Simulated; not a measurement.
## Band-structure calculation of BaSr3Ti4O12 (part 2 of 2)

Continued. System: BaSr3Ti4O12 (P4/mmm, 20 atoms in the cell). Method: DFT PBEsol, scalar-relativistic, plane waves, PAW, no spin polarisation; cutoff 420 eV, 8×8×2 k-mesh, Gaussian smearing of 0.02 eV. The structure derives from a Materials Project entry.

Geometry of the input (Å; fractional positions):
```
3.9114  0.0000  0.0000
0.0000  3.9114  0.0000
0.0000  0.0000  15.6437
Ba 0.0000  0.0000  0.0000
Sr 0.0000  0.0000  0.2522
Sr 0.0000  0.0000  0.5000
Sr 0.0000  0.0000  0.7478
Ti 0.5000  0.5000  0.1284
Ti 0.5000  0.5000  0.3760
Ti 0.5000  0.5000  0.6240
Ti 0.5000  0.5000  0.8716
O  0.0000  0.5000  0.1299
O  0.0000  0.5000  0.3761
O  0.0000  0.5000  0.6239
O  0.0000  0.5000  0.8701
O  0.5000  0.5000  0.0000
O  0.5000  0.5000  0.2520
O  0.5000  0.5000  0.5000
O  0.5000  0.5000  0.7480
O  0.5000  0.0000  0.1299
O  0.5000  0.0000  0.3761
O  0.5000  0.0000  0.6239
O  0.5000  0.0000  0.8701
```

**What the program printed, continued**
```
  k-point 1: bands = ["-45.9953", "-45.9948", "-45.9475", "-45.9467", "-22.4953", "-22.4684", "-22.4201", "-22.3711", "-22.3711", "-22.3700", "-22.3700", "-22.3626", "-22.3255", "-22.3246", "-22.3246", "-22.3229", "-22.3229", "-22.2788", "-22.2636", "-14.4582", "-7.3406", "-7.2858", "-7.1747", "-7.0664", "-6.1973", "-6.1822", "-6.1723", "-6.1645", "-6.1470", "-6.1299", "-5.9449", "-5.8374", "-4.4065", "-4.4065", "-4.3613", "-4.3613", "-4.3532", "-4.3532", "-4.2791", "-4.0532", "-3.8640", "0.3987", "0.3987", "0.4797", "5.9929", "6.1510", "7.1333", "7.2190", "7.2190", "7.2756", "7.2756", "7.2923", "7.2923", "7.3427", "7.4652", "7.4652", "7.8856", "7.8856", "7.8927", "7.9983", "8.1881", "8.2165", "8.2165", "8.2250", "8.7440", "8.7440", "8.7451", "8.7451", "8.7528", "8.8455", "9.3597", "9.4100", "9.4543", "9.4543", "9.4732", "9.4732", "9.7252", "9.7252", "9.7820", "9.7820", "11.9881", "12.0084", "12.1021", "12.1482", "12.3240", "12.3240", "12.3458", "12.3458", "13.6258", "13.6258", "13.7729", "13.7729", "14.5003", "14.5082", "14.5453", "14.5526", "14.9550", "14.9973", "15.4337", "15.6095", "15.7303", "15.8437", "16.3860", "16.5458", "16.7015", "17.0345", "17.0535", "17.2303", "17.2454", "17.4568", "18.2366", "18.3402", "18.5151", "18.7712", "18.7712", "18.7919", "18.8564", "18.8564", "19.3523", "19.5066", "19.5294", "19.5294", "19.6461", "19.6461", "21.1987", "21.3104", "21.4253", "21.6893", "21.6893", "21.7853"]
  k-point 2: bands = ["-45.9951", "-45.9946", "-45.9473", "-45.9465", "-22.4908", "-22.4528", "-22.4364", "-22.3859", "-22.3818", "-22.3706", "-22.3695", "-22.3587", "-22.3507", "-22.3365", "-22.3242", "-22.3224", "-22.3007", "-22.2710", "-22.2682", "-14.4390", "-7.2821", "-7.1966", "-7.1464", "-7.0635", "-6.1879", "-6.1801", "-6.1790", "-6.1512", "-6.1311", "-6.1067", "-6.0761", "-5.8537", "-4.3991", "-4.3533", "-4.3449", "-4.3225", "-4.3187", "-4.2774", "-4.2569", "-4.0440", "-3.9056", "0.4158", "0.4329", "0.4584", "5.8078", "6.5309", "6.6251", "6.8795", "7.0966", "7.0975", "7.1647", "7.2164", "7.2794", "7.2803", "7.3738", "7.4067", "7.4555", "7.7633", "7.8143", "7.8662", "8.0782", "8.1797", "8.2895", "8.5261", "8.5697", "8.7330", "8.7455", "8.7898", "8.8080", "8.9359", "8.9427", "9.1017", "9.2100", "9.3156", "9.3199", "9.3936", "9.4137", "9.4395", "9.7489", "9.7549", "12.0000", "12.3306", "12.3341", "12.3769", "12.4039", "12.4755", "13.0345", "13.0943", "13.1071", "13.1609", "13.9600", "13.9701", "14.5204", "14.8129", "14.8334", "14.8630", "14.9780", "15.5838", "15.6805", "15.9686", "16.0754", "16.4330", "16.6034", "16.6823", "16.7535", "16.8906", "16.9426", "17.6022", "17.8268", "17.9065", "18.4174", "18.4237", "18.5588", "18.5942", "18.6482", "18.8085", "19.0019", "19.1708", "19.2095", "19.3088", "19.4195", "19.4259", "19.7711", "20.5671", "21.2699", "21.4257", "21.6196", "21.6896", "21.7124", "21.7362"]
  k-point 29: bands = ["-45.9927", "-45.9923", "-45.9449", "-45.9442", "-22.4392", "-22.4392", "-22.4378", "-22.4378", "-22.4118", "-22.4052", "-22.3930", "-22.3930", "-22.3908", "-22.3908", "-22.3644", "-22.3439", "-22.3426", "-22.2992", "-22.2979", "-14.2291", "-6.4794", "-6.3938", "-6.2663", "-6.2663", "-6.1712", "-6.1712", "-5.9436", "-5.9422", "-5.9422", "-5.9106", "-5.8511", "-5.8511", "-4.6402", "-4.5380", "-4.5380", "-4.4852", "-4.3467", "-4.2693", "-4.2693", "-4.0465", "-4.0465", "-0.2405", "-0.2405", "0.0577", "5.5435", "5.5738", "5.6078", "5.6238", "5.6667", "5.6974", "5.9696", "5.9759", "5.9988", "6.0083", "6.1447", "6.2824", "6.3257", "6.4411", "6.4411", "6.7831", "6.7831", "6.8080", "6.9776", "6.9776", "7.4745", "7.4745", "7.9384", "7.9608", "8.8769", "8.8769", "9.2337", "9.2337", "9.9219", "9.9219", "9.9800", "9.9800", "10.0634", "10.0641", "10.1136", "10.1427", "14.0155", "14.0155", "14.0519", "14.0519", "14.4266", "14.4504", "14.4831", "14.4831", "14.5434", "14.5434", "14.5982", "14.6212", "15.9025", "16.0490", "17.1293", "17.1314", "17.3439", "17.3439", "17.4467", "17.4467", "17.9339", "18.0022", "18.1470", "18.3830", "18.5397", "18.5499", "18.5501", "18.5931", "18.5936", "18.6715", "19.2652", "19.2652", "19.2754", "19.2754", "19.5830", "19.8556", "19.9797", "20.1600", "20.3710", "20.4343", "20.6056", "20.6056", "20.9295", "21.0034", "21.2183", "21.3921", "21.7134", "21.7134", "21.7543", "21.9249"]
--- Löwdin populations: 20 sites ---
  site symbol       q [e]
     0     Ba      8.2265
     1     Sr      8.2744
     2     Sr      8.2754
     3     Sr      8.2744
     4     Ti     10.8291
     5     Ti     10.8336
     6     Ti     10.8336
     7     Ti     10.8291
     8      O      6.8522
     9      O      6.8586
    10      O      6.8586
    11      O      6.8522
    12      O      6.9036
    13      O      6.8348
    14      O      6.8430
    15      O      6.8348
    16      O      6.8522
    17      O      6.8586
    18      O      6.8586
    19      O      6.8522
  spilling = 0.008527 (of n_electrons = 160.000000)
```

**File populations.tsv**
```
# site	symbol	l	j	q
# orbitals = lowdin
# n_electrons = 160.000000
# spilling = 0.008527
0	Ba	0_5S	-	1.917141
0	Ba	0_6S	-	0.367060
0	Ba	1_5P	-	5.942297
1	Sr	0_4S	-	1.954820
1	Sr	0_5S	-	0.345520
1	Sr	1_4P	-	5.974087
2	Sr	0_4S	-	1.955507
2	Sr	0_5S	-	0.345831
2	Sr	1_4P	-	5.974095
3	Sr	0_4S	-	1.954820
3	Sr	0_5S	-	0.345520
3	Sr	1_4P	-	5.974087
4	Ti	0_3S	-	1.905749
4	Ti	0_4S	-	0.507765
4	Ti	1_3P	-	5.987197
4	Ti	2_3D	-	2.428393
5	Ti	0_3S	-	1.909424
5	Ti	0_4S	-	0.501398
5	Ti	1_3P	-	5.987245
5	Ti	2_3D	-	2.435543
6	Ti	0_3S	-	1.909424
6	Ti	0_4S	-	0.501398
6	Ti	1_3P	-	5.987245
6	Ti	2_3D	-	2.435543
7	Ti	0_3S	-	1.905749
7	Ti	0_4S	-	0.507765
7	Ti	1_3P	-	5.987197
7	Ti	2_3D	-	2.428393
8	O	0_2S	-	1.783971
8	O	1_2P	-	5.068272
9	O	0_2S	-	1.783351
9	O	1_2P	-	5.075237
10	O	0_2S	-	1.783351
10	O	1_2P	-	5.075237
11	O	0_2S	-	1.783971
11	O	1_2P	-	5.068272
12	O	0_2S	-	1.796070
12	O	1_2P	-	5.107485
13	O	0_2S	-	1.779351
13	O	1_2P	-	5.055418
14	O	0_2S	-	1.779924
14	O	1_2P	-	5.063078
15	O	0_2S	-	1.779351
15	O	1_2P	-	5.055418
16	O	0_2S	-	1.783971
16	O	1_2P	-	5.068272
17	O	0_2S	-	1.783351
17	O	1_2P	-	5.075237
18	O	0_2S	-	1.783351
18	O	1_2P	-	5.075237
19	O	0_2S	-	1.783971
19	O	1_2P	-	5.068272
```

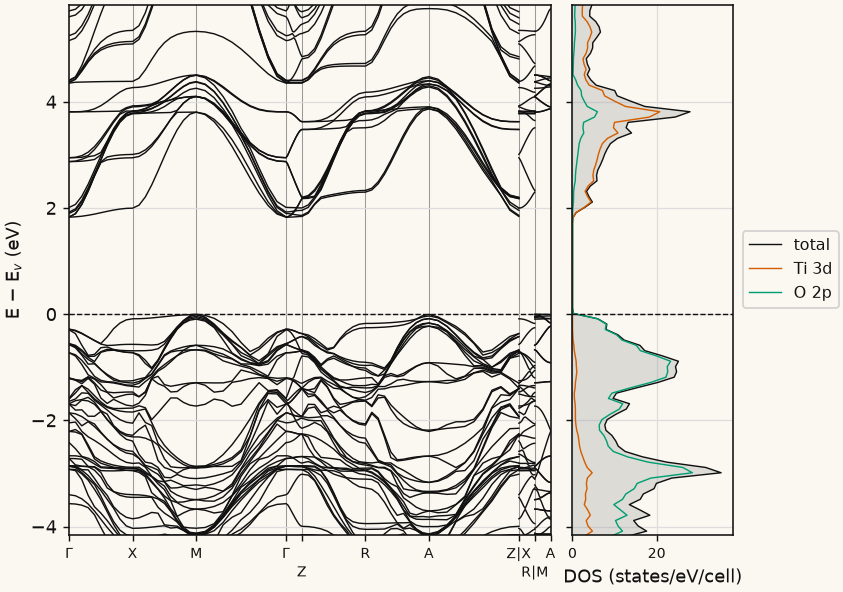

Band structure along Γ–X–M–Γ–Z–R–A–Z|X–R|M–A and density of states (projected on Löwdin-orthogonalised atomic shells), with energies from the valence-band top. There is a gap of 1.83 eV on this path, indirect, from M to Γ.

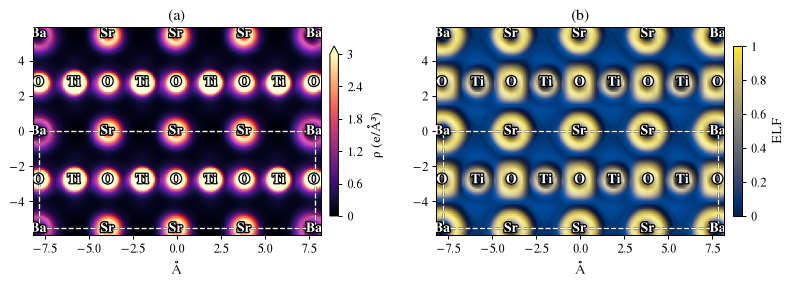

(a) valence electron density; (b) ELF on the (110) plane of the conventional cell. The section cuts through Ba, Sr, Ti and O sites. Ti–O (1.93 Å): the density is about 0.75 e/Å³ at the midpoint; the ELF is about 0.20 at the midpoint. Ba–O (2.77 Å): ρ at the midpoint is about 0.23 e/Å³; the ELF is about 0.15 at the midpoint (ionic bonding with no shared pair). Ti–O (2.01 Å): ρ at the midpoint is about 0.62 e/Å³; the ELF is about 0.20 at the midpoint. Away from the nuclei the density in this plane falls to 0.04 e/Å³ at its lowest. The strong features right at Ba, Sr and Ti lie inside the PAW spheres (semicore, d or f shells) and say nothing about bonding. In a PAW calculation such maps are meaningful between the atoms, not at the nuclei.

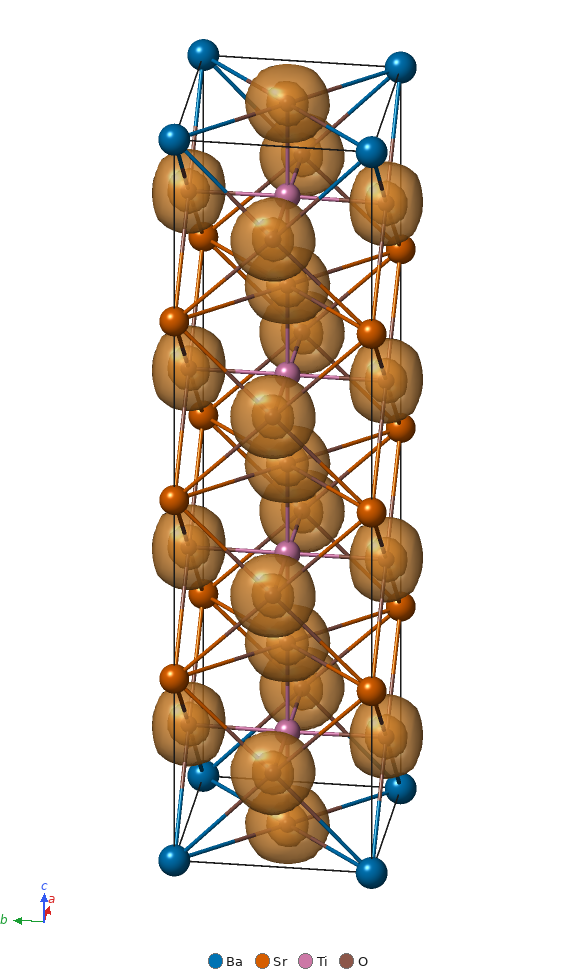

Isosurface of the electron localisation function at 0.75 (orange), seen at an oblique angle. Only the valence region is drawn (cores and ρ < 0.01 e/Å³ removed). Sticks mark near contacts. The outline is the cell set on symmetry axes. Along the contacts the grid gives the following. Ti–O (1.93 Å): the ELF is about 0.20 at the midpoint.

**Summary**

```json
{"quantity": "outcome", "value": "converged"}
{"quantity": "space group (tolerance 0.01 Å)", "value": "P4/mmm (123)"}
{"quantity": "electrons treated", "value": "160"}
{"quantity": "free energy", "value": "−32999.1740 eV"}
{"quantity": "Fermi energy", "value": "11.060 eV"}
{"quantity": "gap on the k-point mesh", "value": "1.83 eV"}
{"quantity": "gap on the band path", "value": "1.83 eV"}
{"quantity": "pressure", "value": "−0.01 GPa"}
{"quantity": "largest force (length of the vector)", "value": "0.001 eV/Å"}
{"quantity": "wall time", "value": "2 min (CPU time 7.8 min)"}
{"quantity": "peak memory", "value": "2.1 GiB"}
```

Hardware: 4 threads of Intel Xeon at 2.5 GHz (Skylake/Cascade Lake). The host was shared with other jobs. The program was a development build.
